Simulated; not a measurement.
**ZrTiN2: densities and their changes**

Space group R-3m; the calculation finds a residual pressure of about −3 GPa at this fixed cell. The cell comes from a database of computed structures, not from a measurement.

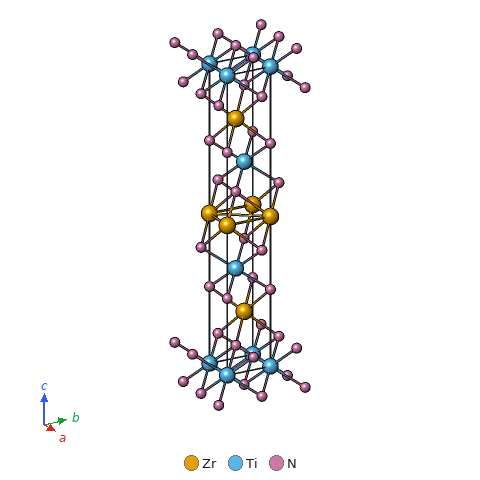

The conventional cell.

The calculation's input:

```
crystal:
  lattice:
    - [-1.5739121241, 2.7260957656, 0.0]
    - [-3.1478242482, 0.0, 0.0]
    - [-1.5739121241, 0.9086985885, 5.1181518042]
  atoms:
    - { symbol: Zr, position: [0.5, 0.5, 0.5] }
    - { symbol: Ti, position: [0.0, 0.0, 0.0] }
    - { symbol: "N", position: [0.256326, 0.256326, 0.231022] }
    - { symbol: "N", position: [0.743674, 0.743674, 0.768978] }
basis:
  ecutwfc: 420
  fft_grid_basis: typed
kpoints:
  mp_grid: { grid: [12, 12, 10] }
hamiltonian:
  xc: pbe
  pseudopotentials: { kind: paw }
scf:
  occupations: { method: gaussian, width: 0.05 }
output:
  forces: true
  stress: true
  eigenvalues: true
  bader: true
  write_density: true
  volumetric_format: npy
  elf: true
```

Run with:

```sh
dft run input.yaml --threads 1 --pin off --max-ram 2560MiB --backend cpu --events-out ev --progress --plain --runs-dir out
```

The picture shows the conventional cell (a = 3.15 Å, b = 3.15 Å, c = 15.35 Å, α = 90.00°, β = 90.00°, γ = 120.00°).

All numbers below come from DFT PBE, scalar-relativistic, plane waves, PAW.

Core electrons are frozen (PAW), so the maps are meaningful between the atoms, not at the nuclei.

### 1. Bonding charge

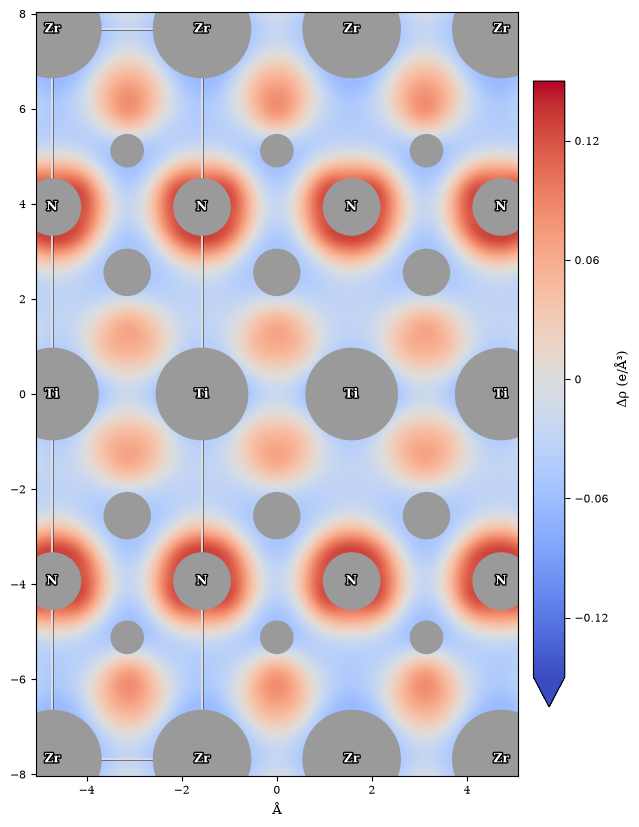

*Density of the crystal less the sum of free-atom densities: a map on the (010) plane of the conventional cell, with grey discs over the atomic cores. Cores are masked to 1.0 Å (Zr), 1.0 Å (Ti) and 0.6 Å (N).*

Question: Read the map: where is density gained and where lost?

Answer: N–Ti (2.17 Å): Δρ is +0.04 e/Å³ at the midpoint (close to a masked core, so read it with care) (this contact isn't in the plane drawn). N–Zr (2.28 Å): Δρ is +0.012 e/Å³ at the midpoint (close to a masked core, so read it with care) (this contact isn't in the plane drawn). Ti–Zr (3.14 Å): Δρ is −0.02 e/Å³ at the midpoint (this contact isn't in the plane drawn). Zr–Zr (3.15 Å): Δρ is −0.03 e/Å³ at the midpoint. Over the whole cell, outside the masked cores, the largest gain lies at the edge of the masked core of N, and the largest loss lies at the edge of the masked core of Zr. In all about 0.24 e an atom is rearranged against the free atoms. Bader charges: Zr +1.88, Ti +1.75 and N −1.81 e.

### 2. States by energy

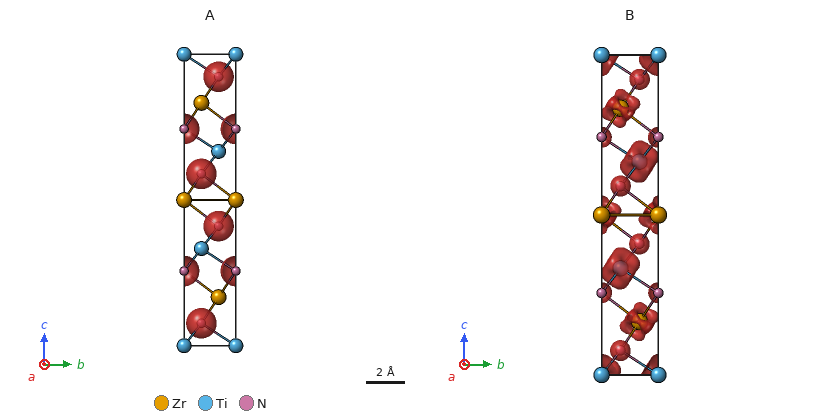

ZrTiN2: densities of the states in two energy windows, as isosurfaces (each at a level of its own) in the conventional cell.

Question: The windows, about the Fermi level, are −16.6 to −14.1 eV and −1.2 to 0.0 eV. Which panel shows which?

Answer: Panel A: −16.6 to −14.1 eV, a separate group of bands (semicore or deep states), mainly N 2s (70 %) and Zr 4d (10 %).
Panel B: −1.2 to 0.0 eV, the filled states just under the Fermi level, mainly Ti 3d (45 %), Zr 4d (35 %) and N 2p (20 %).
The characters are Löwdin shares on a minimal set of atomic orbitals.

### 3. Change of volume

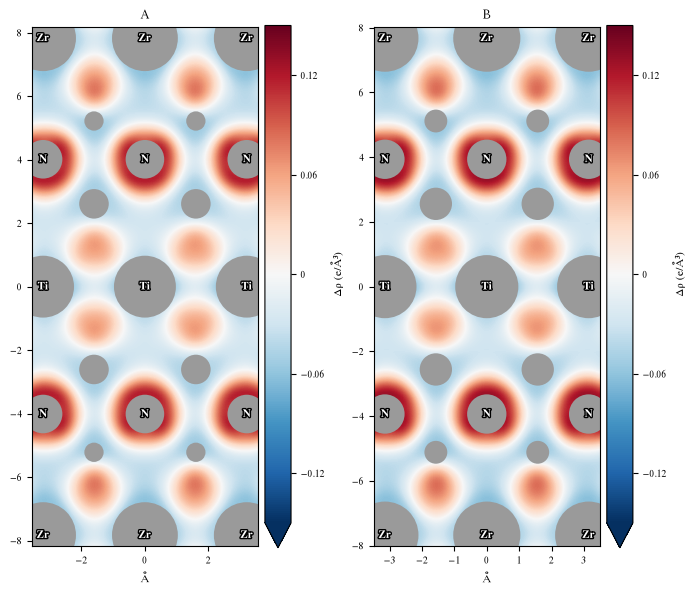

ZrTiN2: deformation density on the (010) plane of the conventional cell at two volumes, with the same fractional coordinates and one colour scale. Grey discs cover the cores. Panel A has 106 % of the volume of panel B.

Question: What changes between the database cell and the scaled one?

Answer: The pressure is −3 GPa in B and −15 GPa in A.
Bader charges in B: Zr +1.88, Ti +1.75 and N −1.81 e; in A: Zr +1.89, Ti +1.75 and N −1.82 e.
The rearranged charge is 0.24 e an atom in B and 0.24 e in A.
The scaled cell isn't relaxed: forces reach 0.3 eV/Å.

### 4. Moving an atom

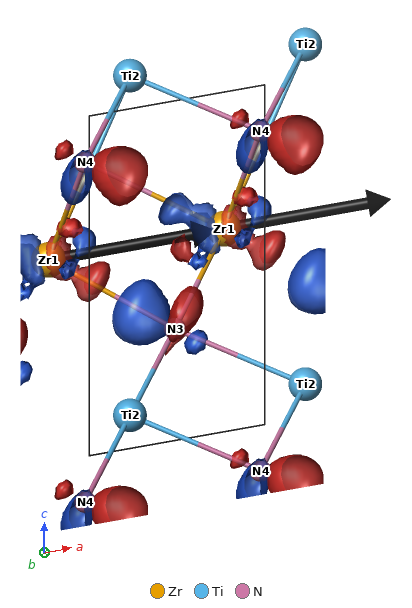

Zr1 was moved by 0.10 Å along [2 −1 0] in the axes of the cell drawn (arrow, not to scale). Change of the density less the rigid motion of the neutral atom's own density: blue surfaces at +0.01 and red ones at −0.01 e/Å³, in the cell of the calculation (origin moved) seen along the b axis.

Question: Describe the electronic response.

Answer: About 0.06 e is rearranged in the cell. Outside the cores the largest gain lies at the edge of the masked core of N, and the largest loss lies there too, on other sides.

Question: What restoring force does the calculation give for this move?

Answer: The force on it changes by 0.93 eV/Å along the move, against it: a stiffness of about 9.3 eV/Å² for this sublattice shift.

### 5. Putting it together

Charge passes from Zr (Pauling electronegativity 1.33, the largest loss an atom) to N (3.04, the largest gain), the direction that the scale predicts; the Bader charges fall short of whole formal charges, as they usually do. The two pressures give a mean stiffness −ΔP/Δln V of about 218 GPa over this range, with the atoms held at their fractional positions.

Timing: 4 timed runs behind this (inputs of 4 atoms) took 32 s to 2.3 min of wall time each, on one thread of Arm Neoverse N1. The hosts were shared, so the times are rough. The program was a development build.
